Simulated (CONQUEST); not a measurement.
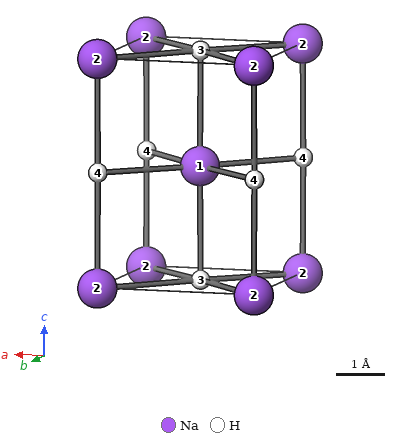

Fig. 1: The starting structure (ball-and-stick view of the cell of the calculation, seen at an oblique angle; atoms are numbered from 1 in the order of the input). Near neighbours in the crystal (not all of them lie inside the picture): Na has 6 H at 2.42 to 2.46 Å; H has 6 Na at 2.42 to 2.46 Å.

# Molecular dynamics of NaH (part 1 of 2)

- system: NaH (4 atoms in the cell)
- method: Kohn-Sham DFT of a periodic cell, BLYP, PseudoDojo NC PBE, no spin polarisation (CONQUEST 1.3)

The structure derives from an entry of the Crystallography Open Database.

Input file:
```
IO.Title NaH
IO.Coordinates coords.dat
IO.FractionalAtomicCoords F
IO.Iprint 2
IO.Iprint_init 1
General.NumberOfSpecies 2
General.PseudopotentialType hamann
General.DistanceUnits A
General.FunctionalType -106131
General.DifferentFunctional T
AtomMove.TypeOfRun md
Grid.GridCutoff 100
DM.SolutionMethod diagon
Diag.MPMesh T
Diag.GammaCentred T
Diag.MPMeshX 5
Diag.MPMeshY 5
Diag.MPMeshZ 4
Diag.kT 0.00183747
minE.SCTolerance 1e-5
SC.MaxIters 100
IO.AtomChargeOutput T
SC.KerkerPreCondition T
SC.WaveDependentMetric T
AtomMove.NumSteps 20
AtomMove.WriteExtXYZ T
AtomMove.OutputFreq 1
AtomMove.WriteXSF F
AtomMove.IonTemperature 1000
AtomMove.Timestep 0.5
MD.Ensemble nvt
General.RNGSeed 568
MD.Thermostat svr
MD.tauT 100
%block ChemicalSpeciesLabel
1 22.990 Na
2 1.010 H
%endblock
```

Command:
```bash
Conquest
```

The program's output:
```
Simulation cell dimensions:     3.4507 A  x     3.4507 A  x     4.8800 A

      Atomic coordinates (A )
         Atom         X         Y         Z  Species
            1    3.2464    3.2682    4.5861        1
            2    6.5068    0.0078    9.1970        1
            3    3.2408    3.2115    0.0037        2
            4    6.5013    6.4719    4.6147        2

         Monkhorst-Pack mesh:   5 x   5 x   4 gamma-centred
        This calculation includes non-local pseudopotentials,
         with a maximum core radius of     10.45701571

    Job title: NaH
    Job to be run: NVT MD run for    20 steps
      Initial ion temperature:  1000.000K

    Ground state search:
      Support functions represented with PAO basis
      1:1 PAO to SF mapping
      Non-spin-polarised electrons
      Solving for the K matrix using diagonalisation
      Using Fermi-Dirac smearing

    Integration grid size:     32 x   32 x   48

    Integration grid spacing:  0.108 A  x 0.108 A  x 0.102 A

    Number of species:  2
    --------------------------------------------------------
    |   #  mass (au)  Charge (e)  SF Rad (A )  NSF  Label  |
    --------------------------------------------------------
    |   1     22.990       9.000        5.715    9  Na     |
    |   2      1.010       1.000        3.774    5  H      |
    --------------------------------------------------------
          SCF tolerance:                 0.00001000
          SCF iterations:               100

    LibXC version:  6. 2. 2
    Using the GGA functional Becke 88
    Using the GGA functional Lee, Yang & Parr

           radial cut-off to be used is taken to be max PAO cut-off radius for this species:   10.457016

           greatest ang. mom. for making density from PAOs:  1

           radial cut-off to be used is taken to be max PAO cut-off radius for this species:    6.727264

           greatest ang. mom. for making density from PAOs:  1
    Minimum blocs/proc is      768. Maximum blocs/proc is      768
    set_atom_dens: In set_atomic_density, electrons :      20.000000000000
 matrix_size & matrix_size_padH =           28          28

    Screened ion int: energy:     -74.592615873047 Ha

    md_run: starting MD run with     20 steps
    init_md: MD ensemble is nvt
    init_vel: initial kinetic energy is    1000.000 K
    init_thermo: starting
    init_thermo: Thermostat type: svr
    init_thermo: Extended system: F
    init_thermo:Target temperature        T_ext =    1000.00
    init_thermo:Coupling time period      tau_T =     100.00
    init_baro:Barostat type:   none
    init_baro:Extended system: F
      PulayMixSC: Starting Pulay mixing, A_up =  0.500 A_dn =  0.500
      PulayMixSC: Spin non-polarised calculation.
      PulayMixSC: with Kerker preconditioning, q0 =  0.100
      PulayMixSC: with wave dependent metric, q1 =  0.100
          Harris-Foulkes Energy            :       -92.609101873432778 Ha
      PulayMixSC: Pulay iteration     1 residual:              0.71880E-02
          Harris-Foulkes Energy            :       -92.568835407399590 Ha
      PulayMixSC: Pulay iteration     2 residual:              0.24356E-02
          Harris-Foulkes Energy            :       -92.563014537815164 Ha
      PulayMixSC: Pulay iteration     3 residual:              0.66200E-03
          Harris-Foulkes Energy            :       -92.563290434610593 Ha
      PulayMixSC: Pulay iteration     4 residual:              0.71989E-04
          Harris-Foulkes Energy            :       -92.563289034253614 Ha
      PulayMixSC: Pulay iteration     5 residual:              0.21063E-04
          Harris-Foulkes Energy            :       -92.563289619427849 Ha
      PulayMixSC: Pulay iteration     6 residual:              0.32697E-05
      PulayMixSC: Reached SCF tolerance of  0.32697E-05 after      6 iterations
      | Number of electrons      =        20.000016
      |* Harris-Foulkes energy   =       -92.563289619427849 Ha
      |* DFT total energy        =       -92.563289605603117 Ha

      force: Maximum force :        0.06774287(Ha/A ) on atom         2 in z direction
      force: Force Residual:        0.05799842 Ha/A
      force: Total stress:          1.10101219     1.14433638     0.49279665 GPa
      force: Average pressure:     -0.91271507 GPa

      get_E_and_F: Change in energy during last step of electronic optimisation: -0.58517E-06

    MD step:      0 KE:         0.01900059 Ha IntEnergy:         -92.56328962 Ha TotalEnergy:         -92.54428903 Ha
    Ionic temperature       :   1000.00000000 K
    write_md_data: starting

    md_run: iteration     1
    integrate_pt: first call
    update_pos_and_box: starting

    Screened ion int: energy:     -74.592328037331 Ha

      PulayMixSC: Starting Pulay mixing, A_up =  0.500 A_dn =  0.500
      PulayMixSC: Spin non-polarised calculation.
      PulayMixSC: with Kerker preconditioning, q0 =  0.100
      PulayMixSC: with wave dependent metric, q1 =  0.100
          Harris-Foulkes Energy            :       -92.563414259398428 Ha
      PulayMixSC: Pulay iteration     1 residual:              0.39246E-04
          Harris-Foulkes Energy            :       -92.563412354664763 Ha
      PulayMixSC: Pulay iteration     2 residual:              0.19317E-04
          Harris-Foulkes Energy            :       -92.563411621337536 Ha
      PulayMixSC: Pulay iteration     3 residual:              0.41849E-05
      PulayMixSC: Reached SCF tolerance of  0.41849E-05 after      3 iterations
      | Number of electrons      =        20.000015
      |* Harris-Foulkes energy   =       -92.563411621337536 Ha
      |* DFT total energy        =       -92.563411614539291 Ha

      force: Maximum force :        0.07523801(Ha/A ) on atom         2 in z direction
      force: Force Residual:        0.05754015 Ha/A
      force: Total stress:          1.06688384     1.09050085     0.43681310 GPa
      force: Average pressure:     -0.86473260 GPa

      get_E_and_F: Change in energy during last step of electronic optimisation:  0.73333E-06
    integrate_pt: second call

    MD step:      1 KE:         0.01911444 Ha IntEnergy:         -92.56341162 Ha TotalEnergy:         -92.54429718 Ha
    Ionic temperature       :   1005.99203598 K
    Maximum force:               0.07523801 Ha/A
    Force Residual:              0.05754015 Ha/A
    Energy change:              -0.00012200 Ha
    Conserved quantity H'   :    -92.54429718 Ha
    Components of conserved quantity
    Kinetic energy          :      0.01911444 Ha
    Potential energy        :    -92.56341162 Ha
    SVR energy              :     -0.00033577 Ha

      Simulation cell dimensions:     3.4507 A  x     3.4507 A  x     4.8800 A

      Atomic coordinates (A )
         Atom         X         Y         Z  Species
            1    3.2442    3.2716    4.5916        1
            2    6.5100    0.0063    9.1882        1
            3    3.1983    3.1798    0.0506        2
            4    6.5157    6.4641    4.6356        2
    get_T_and_KE: KE:     0.019767 Ha
    get_T_and_KE: T:   1040.348784 K
    get_P_and_stress:  P:     0.124017 GPa
    get_P_and_stress: PV:     0.000000 Ha
    write_md_data: starting

    md_run: iteration     2
    integrate_pt: first call
    update_pos_and_box: starting

    Screened ion int: energy:     -74.591785439987 Ha

      PulayMixSC: Starting Pulay mixing, A_up =  0.500 A_dn =  0.500
      PulayMixSC: Spin non-polarised calculation.
      PulayMixSC: with Kerker preconditioning, q0 =  0.100
      PulayMixSC: with wave dependent metric, q1 =  0.100
          Harris-Foulkes Energy            :       -92.563587498861466 Ha
      PulayMixSC: Pulay iteration     1 residual:              0.39697E-04
          Harris-Foulkes Energy            :       -92.563585629153323 Ha
[... 46 further cycles ...]
      PulayMixSC: Pulay iteration     3 residual:              0.46255E-05
      PulayMixSC: Reached SCF tolerance of  0.46255E-05 after      3 iterations
      | Number of electrons      =        20.000010
      |* Harris-Foulkes energy   =       -92.557673307596048 Ha
      |* DFT total energy        =       -92.557673284738087 Ha

      force: Maximum force :        0.03018343(Ha/A ) on atom         2 in y direction
      force: Force Residual:        0.02921301 Ha/A
      force: Total stress:         -0.82225560    -1.07419661    -2.36498881 GPa
      force: Average pressure:      1.42048034 GPa

      get_E_and_F: Change in energy during last step of electronic optimisation:  0.38041E-06
    integrate_pt: second call

    MD step:     17 KE:         0.01266390 Ha IntEnergy:         -92.55767331 Ha TotalEnergy:         -92.54500941 Ha
    Ionic temperature       :    666.50035238 K
    Maximum force:               0.03018343 Ha/A
    Force Residual:              0.02921301 Ha/A
    Energy change:               0.00062814 Ha
    Conserved quantity H'   :    -92.54477726 Ha
    Components of conserved quantity
    Kinetic energy          :      0.01266390 Ha
    Potential energy        :    -92.55767331 Ha
    SVR energy              :      0.00040721 Ha

      Simulation cell dimensions:     3.4507 A  x     3.4507 A  x     4.8800 A

      Atomic coordinates (A )
         Atom         X         Y         Z  Species
            1    3.1940    3.3380    4.6893        1
            2    0.0550    6.4872    9.0454        1
            3    2.6355    2.7355    0.6974        2
            4    0.1815    6.3304    5.0055        2
    get_T_and_KE: KE:     0.012312 Ha
    get_T_and_KE: T:    647.977351 K
    get_P_and_stress:  P:     2.036319 GPa
    get_P_and_stress: PV:     0.000000 Ha
    write_md_data: starting

    md_run: iteration    18
    integrate_pt: first call
    update_pos_and_box: starting

    Screened ion int: energy:     -74.557577333521 Ha

      PulayMixSC: Starting Pulay mixing, A_up =  0.500 A_dn =  0.500
      PulayMixSC: Spin non-polarised calculation.
      PulayMixSC: with Kerker preconditioning, q0 =  0.100
      PulayMixSC: with wave dependent metric, q1 =  0.100
          Harris-Foulkes Energy            :       -92.557089554087383 Ha
      PulayMixSC: Pulay iteration     1 residual:              0.42134E-04
          Harris-Foulkes Energy            :       -92.557088092990995 Ha
      PulayMixSC: Pulay iteration     2 residual:              0.16430E-04
          Harris-Foulkes Energy            :       -92.557087772764731 Ha
      PulayMixSC: Pulay iteration     3 residual:              0.42815E-05
      PulayMixSC: Reached SCF tolerance of  0.42815E-05 after      3 iterations
      | Number of electrons      =        20.000009
      |* Harris-Foulkes energy   =       -92.557087772764731 Ha
      |* DFT total energy        =       -92.557087754711731 Ha

      force: Maximum force :        0.02771417(Ha/A ) on atom         2 in y direction
      force: Force Residual:        0.02665208 Ha/A
      force: Total stress:         -0.95849108    -1.19438643    -2.61410683 GPa
      force: Average pressure:      1.58899478 GPa

      get_E_and_F: Change in energy during last step of electronic optimisation:  0.32023E-06
    integrate_pt: second call

    MD step:     18 KE:         0.01172015 Ha IntEnergy:         -92.55708777 Ha TotalEnergy:         -92.54536762 Ha
    Ionic temperature       :    616.83084286 K
    Maximum force:               0.02771417 Ha/A
    Force Residual:              0.02665208 Ha/A
    Energy change:               0.00058553 Ha
    Conserved quantity H'   :    -92.54496041 Ha
    Components of conserved quantity
    Kinetic energy          :      0.01172015 Ha
    Potential energy        :    -92.55708777 Ha
    SVR energy              :     -0.00024760 Ha

      Simulation cell dimensions:     3.4507 A  x     3.4507 A  x     4.8800 A

      Atomic coordinates (A )
         Atom         X         Y         Z  Species
            1    3.1902    3.3424    4.6949        1
            2    0.0596    6.4838    9.0376        1
            3    2.6142    2.7184    0.7228        2
            4    0.1854    6.3222    5.0285        2
    get_T_and_KE: KE:     0.013028 Ha
    get_T_and_KE: T:    685.660731 K
    get_P_and_stress:  P:     2.240648 GPa
    get_P_and_stress: PV:     0.000000 Ha
    write_md_data: starting

    md_run: iteration    19
    integrate_pt: first call
    update_pos_and_box: starting

    Screened ion int: energy:     -74.554704455862 Ha

      PulayMixSC: Starting Pulay mixing, A_up =  0.500 A_dn =  0.500
      PulayMixSC: Spin non-polarised calculation.
      PulayMixSC: with Kerker preconditioning, q0 =  0.100
      PulayMixSC: with wave dependent metric, q1 =  0.100
          Harris-Foulkes Energy            :       -92.556496220249286 Ha
      PulayMixSC: Pulay iteration     1 residual:              0.42277E-04
          Harris-Foulkes Energy            :       -92.556494792047943 Ha
      PulayMixSC: Pulay iteration     2 residual:              0.16478E-04
          Harris-Foulkes Energy            :       -92.556494484613324 Ha
      PulayMixSC: Pulay iteration     3 residual:              0.42222E-05
      PulayMixSC: Reached SCF tolerance of  0.42222E-05 after      3 iterations
      | Number of electrons      =        20.000009
      |* Harris-Foulkes energy   =       -92.556494484613324 Ha
      |* DFT total energy        =       -92.556494468490172 Ha

      force: Maximum force :        0.02390530(Ha/A ) on atom         2 in y direction
      force: Force Residual:        0.02403591 Ha/A
      force: Total stress:         -1.08096084    -1.31969733    -2.87724488 GPa
      force: Average pressure:      1.75930101 GPa

      get_E_and_F: Change in energy during last step of electronic optimisation:  0.30743E-06
    integrate_pt: second call

    MD step:     19 KE:         0.01242859 Ha IntEnergy:         -92.55649448 Ha TotalEnergy:         -92.54406590 Ha
    Ionic temperature       :    654.11583611 K
    Maximum force:               0.02390530 Ha/A
    Force Residual:              0.02403591 Ha/A
    Energy change:               0.00059329 Ha
    Conserved quantity H'   :    -92.54431350 Ha
    Components of conserved quantity
    Kinetic energy          :      0.01242859 Ha
    Potential energy        :    -92.55649448 Ha
    SVR energy              :     -0.00037119 Ha

      Simulation cell dimensions:     3.4507 A  x     3.4507 A  x     4.8800 A

      Atomic coordinates (A )
         Atom         X         Y         Z  Species
            1    3.1862    3.3470    4.7008        1
            2    0.0645    6.4802    9.0296        1
            3    2.5937    2.7022    0.7476        2
            4    0.1883    6.3137    5.0524        2
    get_T_and_KE: KE:     0.012675 Ha
    get_T_and_KE: T:    667.059516 K
    get_P_and_stress:  P:     2.393276 GPa
    get_P_and_stress: PV:     0.000000 Ha
    write_md_data: starting

    md_run: iteration    20
    integrate_pt: first call
    update_pos_and_box: starting

    Screened ion int: energy:     -74.551829608460 Ha
```

The BLYP dynamics run behind this took 7.2 min of wall time on one thread of Intel Xeon Platinum 8488C (Sapphire Rapids). The host was shared with other jobs.
